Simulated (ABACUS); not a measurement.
## Ga$_{2}$AsP: 7 runs along one coordinate

System: Ga$_{2}$AsP (4 atoms in the cell).
Method: Kohn-Sham DFT of a periodic cell, PBE, PseudoDojo NC SR 0.4.1 PBE standard, no spin polarisation (ABACUS 3.10.1).

The 7 runs differ only in the geometry, by an even scaling of the cell at fixed fractional positions. The structure derives from a Materials Project entry.

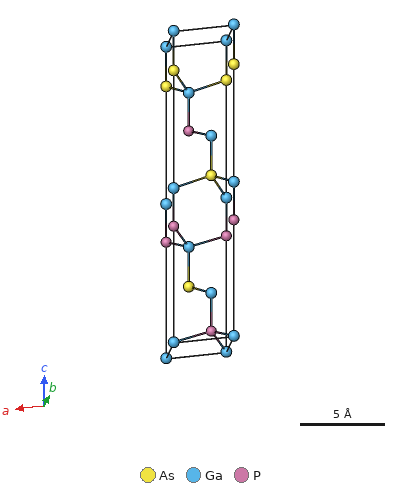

Figure 1. The structure of run 4 (ball-and-stick view of the cell 3 times as large as that of the calculation, set on its symmetry axes, seen at an oblique angle).

**Input file of run 4**
```
INPUT_PARAMETERS
suffix              Ga2AsP
calculation         scf
basis_type          pw
pseudo_dir          ./
symmetry            1
dft_functional      pbe
ecutwfc             84
pseudo_rcut         10
nspin               1
nbands              28
ks_solver           dav
smearing_method     fd
smearing_sigma      0.00367493
scf_thr             1e-08
scf_nmax            100
mixing_type         broyden
mixing_beta         0.7
cal_force           1
cal_stress          1
kpar                4
```

**File STRU of run 4**
```
ATOMIC_SPECIES
As 74.9216 As.upf
Ga 69.7230 Ga.upf
P 30.9738 P.upf

LATTICE_CONSTANT
1.8897261246

LATTICE_VECTORS
1.9651094380 1.1345564630 6.4172648725
-1.9651094380 1.1345564630 6.4172648725
0.0000000000 -2.2691129260 6.4172648725

ATOMIC_POSITIONS
Direct

As
0.0
1
0.8750665300 0.8750665300 0.8750665300 1 1 1

Ga
0.0
2
0.4975089600 0.4975089600 0.4975089600 1 1 1
0.0024443000 0.0024443000 0.0024443000 1 1 1

P
0.0
1
0.3749802200 0.3749802200 0.3749802200 1 1 1
```

**File KPT of run 4**
```
K_POINTS
0
Gamma
8 8 8 0 0 0
```

Command:
```bash
OMP_NUM_THREADS=1 mpirun -np 4 abacus > log
```

Run 6 differs from it as follows:
```diff
-1.9651094380 1.1345564630 6.4172648725
--1.9651094380 1.1345564630 6.4172648725
-0.0000000000 -2.2691129260 6.4172648725
+1.9909691066 1.1494865497 6.5017122524
+-1.9909691066 1.1494865497 6.5017122524
+0.0000000000 -2.2989730993 6.5017122524
```

**Results, with one run withheld**

```csv
run,volume per atom (Å³),"free energy per atom, from the lowest run given (meV)",pressure (GPa),gap on the mesh (eV)
1,20.174,49.44,8.51,1.31
2,20.603,29.53,6.39,1.24
3,21.032,15.01,4.49,1.12
4,21.461,5.33,2.78,0.99
5,21.890,0.00,1.24,0.85
6,22.320,?,?,?
7,22.749,0.62,−1.37,0.57
```

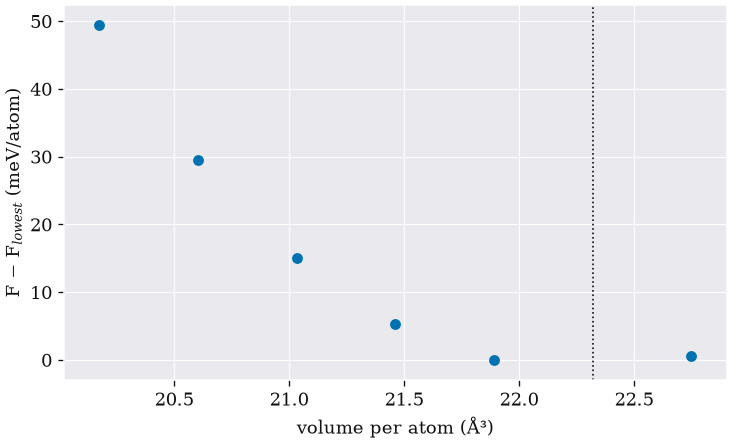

Figure 2. Free energy per atom of the runs given; the dotted line marks run 6.

Estimate the energy of run 6 from the others.

A cubic polynomial in V^(−2/3) (the Birch–Murnaghan form), fitted to the 6 runs given, misses them by under 0.01 meV per atom. With x = V^(−2/3) − 0.13018 Å⁻², it reads F = 8.6359 + 5255.7 x + 6.8973e+05 x² + 1.559e+06 x³ (meV per atom). At run 6 it gives −1.44 meV per atom, and the run itself gives −1.44. The slope of the fit gives a pressure −dF/dV of −0.14 GPa there, and the run prints −0.14 GPa. The fit has its minimum at 22.274 Å³ per atom, where V d²F/dV² gives 68.5 GPa. Cell shape and fractional positions are held, so this is the stiffness under even scaling; the relaxed bulk modulus wasn't computed. The gap on the mesh goes, without turning, from 1.31 eV in run 1 to 0.57 eV in run 7; run 6 has 0.71 eV. These are gaps of this functional on this mesh, which can miss the band edges; they aren't the measured gap.

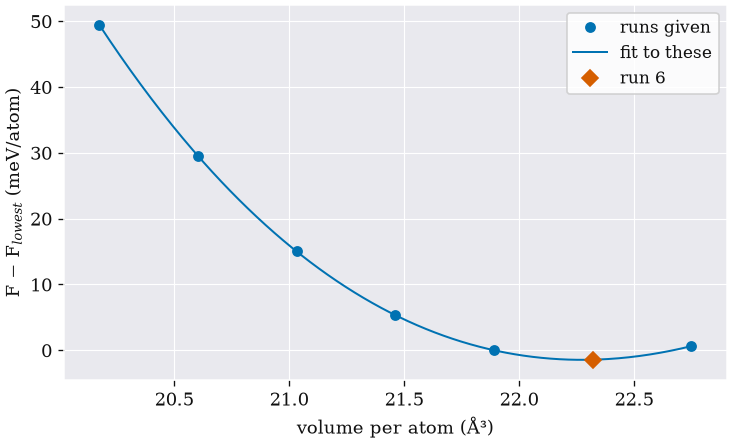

Figure 3. The fit and the withheld run.

**Some lines of the output (run 6)**
```
[...]
                             Volume (A^3) = 89.2785
 E_Fermi        0.5696749699         7.7508255989
 E_Fermi        0.5949037534         8.0940808076
 E_Fermi        0.5955086641         8.1023110402
 E_Fermi        0.5988064341         8.1471795030
 E_Fermi        0.5991549552         8.1519213762
 E_Fermi        0.5993062871         8.1539803512
 E_Fermi        0.5993191464         8.1541553115
 E_KS(sigma->0) -531.9858460821      -7238.0387620678
 E_Fermi        0.5993328358         8.1543415654
 final etot is -7238.0387648 eV
 EFERMI = 8.1543415654 eV
 TOTAL-PRESSURE: -1.358749 KBAR
 !FINAL_ETOT_IS -7238.0387648017331230 eV
```

Run times: 7 timed runs behind this (PBE equation of state; inputs of 4 atoms) took 1.9 to 3.5 min of wall time each (median 2.2 min), on 4 MPI ranks of Intel Xeon 6975P-C (Granite Rapids). The hosts were shared with other jobs, which can slow a run.
